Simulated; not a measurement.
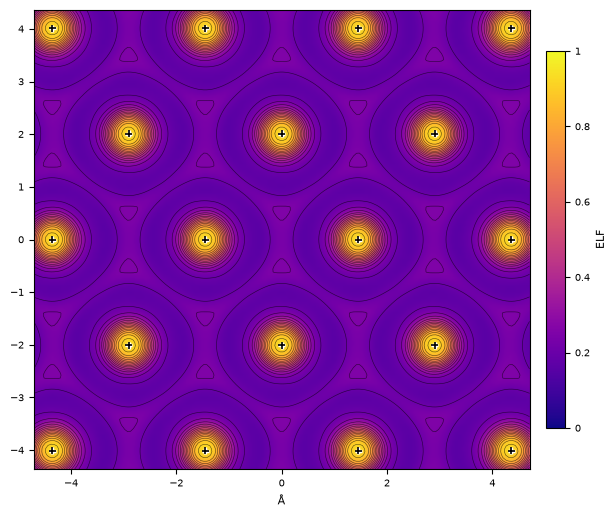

The electron localisation function on a plane through atoms (crosses mark nuclei in the plane).

Method: Kohn-Sham DFT of a periodic cell, LDA, built-in PAW.

Candidates:
A. Zn, a = 3.16 Å, b = 3.16 Å, c = 3.16 Å, α = 90.00°, β = 90.00°, γ = 90.00°. Space group Im-3m; a cell that goes back to a database of computed crystals (as listed there, or changed since), not necessarily the ambient phase; computed pressure about −9 GPa in this cell.
B. Ti, a = 3.28 Å, b = 3.28 Å, c = 3.28 Å, α = 90.00°, β = 90.00°, γ = 90.00°. Space group Im-3m; computed pressure about −10 GPa in this cell.
C. Cu, a = 2.90 Å, b = 2.90 Å, c = 2.77 Å, α = 90.00°, β = 90.00°, γ = 90.00°. Space group I4/mmm; a cell that goes back to a database of computed crystals (as listed there, or changed since), not necessarily the ambient phase; computed pressure about −11 GPa in this cell.

Question: Which system is this?

Answer: Candidate C: Cu on the (101̄) plane of the conventional cell, which holds Cu. Cu–Cu (2.48 Å): the ELF is about 0.20 at the midpoint; no localised pair shows between them.

Wall times: LDA band structure, 0.61 s; LDA single point (2 runs), 1.8 to 2.7 s each. They ran on 2 threads of various AMD EPYC, Arm Neoverse and Intel Xeon processors. The times give a sense of scale, and aren't a controlled comparison. The hosts were shared, so the times are rough. The program was a development build.
